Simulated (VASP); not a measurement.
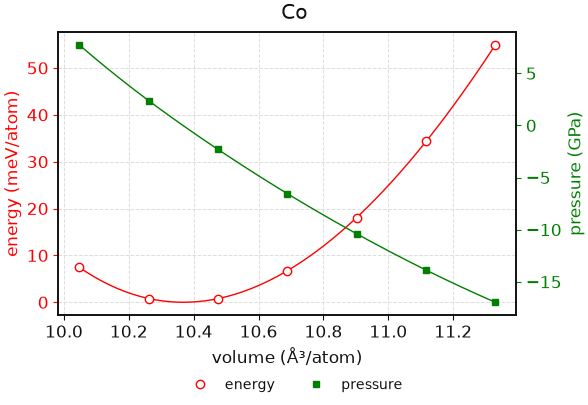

Plotted: energy and pressure against volume for Co, space group P6_3/mmc (No. 194).

Cell as given: a = 2.471 Å, b = 2.471 Å, c = 8.088 Å, α = 90.00°, β = 90.00°, γ = 120.00°; 4 atoms.

Method: plane-wave DFT, collinear spins; energies at scaled volumes of the given cell, shape and fractions fixed, counted from the fit's minimum, third-order Birch-Murnaghan fit (VASP 6.6.1). Level: PBEsol, collinear spin.

```json
{"setting": "k mesh", "value": "12×12×4"}
{"setting": "occupations", "value": "Fermi–Dirac"}
{"setting": "smearing width", "value": "0.05 eV"}
{"setting": "potentials", "value": "VASP PAW PBE potentials, recommended"}
{"setting": "wave cutoff", "value": "520 eV"}
```

Give the values behind the plot as a table.

| volume (Å³/atom) | energy (meV/atom) | pressure (GPa) |
| --- | --- | --- |
| 10.05 | 7.45 | 7.72 |
| 10.26 | 0.79 | 2.38 |
| 10.47 | 0.79 | −2.30 |
| 10.69 | 6.72 | −6.54 |
| 10.90 | 18.07 | −10.39 |
| 11.12 | 34.31 | −13.87 |
| 11.33 | 54.92 | −16.96 |

Caveats: shape and atomic fractions are frozen while scaling, which makes layered, chain and framework solids too stiff.

Wall times with 4 atoms in the input: PBEsol equation of state (7 runs), 2.3 to 17 min each; PBEsol single point, 2.5 min. They ran on one MPI rank of AMD EPYC 7R43 (Zen 3). Launch command: `mpirun -np 1 vasp_std > vasp.out`. This isn't a like-for-like benchmark. The hosts were shared, so the times are rough.
